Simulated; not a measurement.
Ca: several calculations on one system

### Relaxation

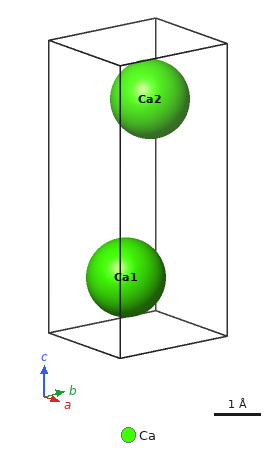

A crystal of Ca (set up in Cmcm), before the relaxation. A spheres-only model of the cell of the calculation, seen slightly off an axis.

Method: DFT PBE, scalar-relativistic, plane waves, PAW.

Input
```yaml
crystal:
  lattice:
    - [1.971275995, -3.39549018, 0.0]
    - [1.971275995, 3.39549018, 0.0]
    - [0.0, 0.0, 6.50911174]
  atoms:
    - { symbol: Ca, position: [0.8355866, 0.1644134, 0.25] }
    - { symbol: Ca, position: [0.1644134, 0.8355866, 0.75] }
basis:
  ecutwfc: 420
kpoints:
  mp_grid: { grid: [12, 12, 8] }
hamiltonian:
  xc: pbe
scf:
  occupations: { method: gaussian, width: 0.1 }
output:
  forces: true
  stress: true
  eigenvalues: true
relax:
  adjacent_minimum: "off"
  f_tol: 0.005
  max_steps: 80
  cell: { stress_tol: 0.05 }
```

Q: What does the optimiser find from here?

A: The largest moves relative to the cell, 0.014 Å, are those of Ca1 and Ca2. Ca1 goes along [−1 1 0]. The drawn cell changes as follows: a = b 3.926 → 3.906 Å (−0.5 %), c 6.509 → 6.420 Å (−1.4 %), γ 119.7° → 120.0°; the volume changes by −2.6 %. Some distances before and after: Ca1–Ca2 3.979 → 3.923 Å, Ca1–Ca1 3.943 → 3.906 Å, Ca1–Ca2 (another image) 3.947 → 3.922 Å. The space group (tolerance 0.01 Å) goes from Cmcm (No. 63) to P6_3/mmc (No. 194). The energy falls by 2.2 meV per atom in 2 accepted moves (3 points after the start). The largest force component goes from 0.016 to 0.00061 eV/Å. Pressure: −0.47 GPa at the start and −0.02 GPa at the end. At 1 point the geometry stayed and the basis and grid were re-selected for the new cell (energy shift of less than 0.05 meV per atom at most each time).

After the run, drawn alike:

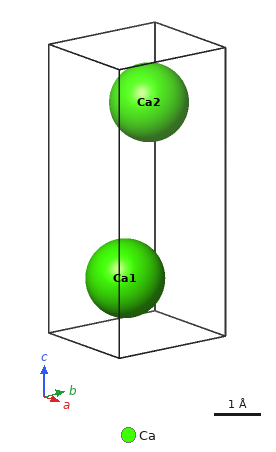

### A change

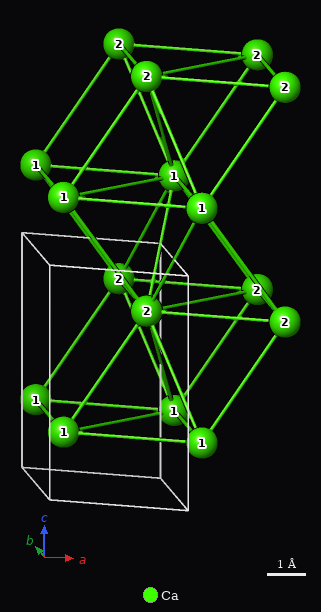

This is a crystal of Ca. A ball-and-stick model of the cell of the calculation, reduced to other axes, repeated 2 × 2 × 2 with one cell outlined, seen slightly off an axis. Lengths and directions refer to the drawn axes.

Level of theory: DFT PBE, scalar-relativistic, plane waves, PAW. Set-up: plane-wave cutoff 420 eV; occupations gaussian; smearing width 0.1 eV; no spin polarisation. The k-mesh is chosen for each cell (12×12×8, 15×15×8).

The variant: Every calcium atom is replaced by lead, which gives Pb. Cell and atoms are relaxed again (to zero pressure within 0.1 GPa, forces under 0.01 eV/Å).

**What is the effect?**

The volume per atom goes from 42.42 to 31.83 Å³. Cell: a = b 3.906 → 3.546 Å (−9.2 %), c 6.420 → 5.846 Å (−8.9 %). Volume −25.0 %. The space group stays P6_3/mmc (No. 194).

Drawn alike, the variant:

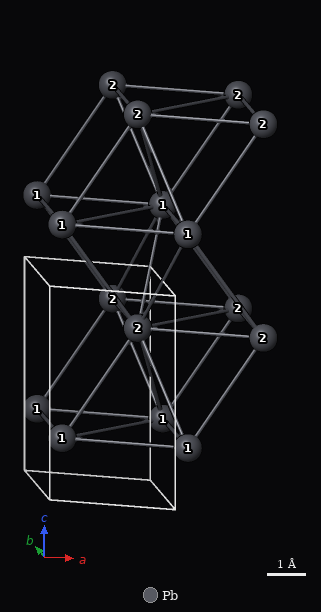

### Scan

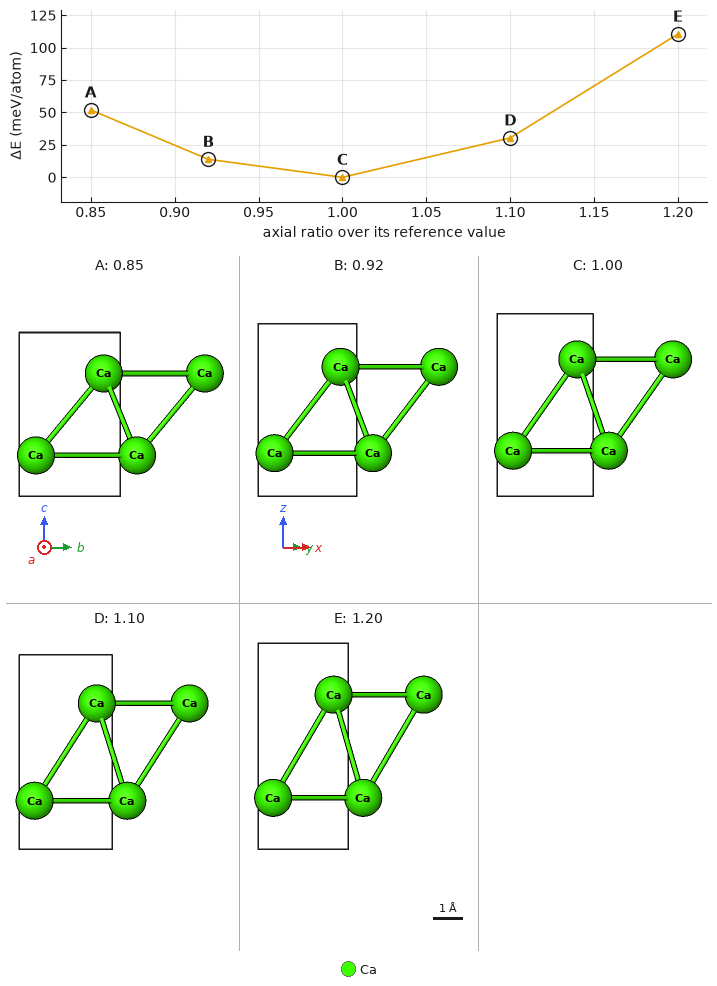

Energy scan for solid Ca (Cmcm), in which the ratio of the cell's length along z to its lengths across, counted as 1 for the reference, is changed at fixed volume (a c/a path), with the atoms kept at their fractional coordinates. x, y and z are the Cartesian axes of the input. The lettered frames are marked on the plot. The picture is a ball-and-stick view of the cell of the calculation, repeated 2 × 2 × 1 with one cell outlined, seen along the a axis.

Computed with an electronic-structure code, DFT PBE, scalar-relativistic, plane waves, PAW. Settings: plane-wave cutoff 420 eV; k-point mesh 16 × 16 × 8; occupations gaussian; smearing width 0.15 eV; no spin polarisation. Energies (free energies at the smearing named) are counted from the cell as listed in its source, which wasn't relaxed.

Q: Read off the main features of the energy profile.

A: The lowest computed point lies at the relative ratio 1.00 (0.0 meV/atom). At the ends of the scan the energy is 52.0 meV/atom (0.85) and 110.5 meV/atom (1.20). The distortion keeps the space group Cmcm. At the relative ratio 1.20 the cell of the drawing goes a 3.926 → 3.695 Å, b 3.926 → 3.695 Å, c 6.509 → 7.350 Å.

The computed points:

```csv
axial ratio over its reference value,ΔE (meV/atom)
0.85,52.0
0.92,13.9
1.00,0.0
1.10,30.4
1.20,110.5
```

Wall times with 2 atoms in the input, where recorded: PBE single point (5 runs), 15 to 16 s each on one thread; PBE cell relaxation (2 runs), 21 to 33 s each on 1 to 2 threads. They ran on Arm Neoverse V2 (where recorded). The times give a sense of scale, and aren't a controlled comparison. Some hosts were shared, so the times are rough. The program was a development build.
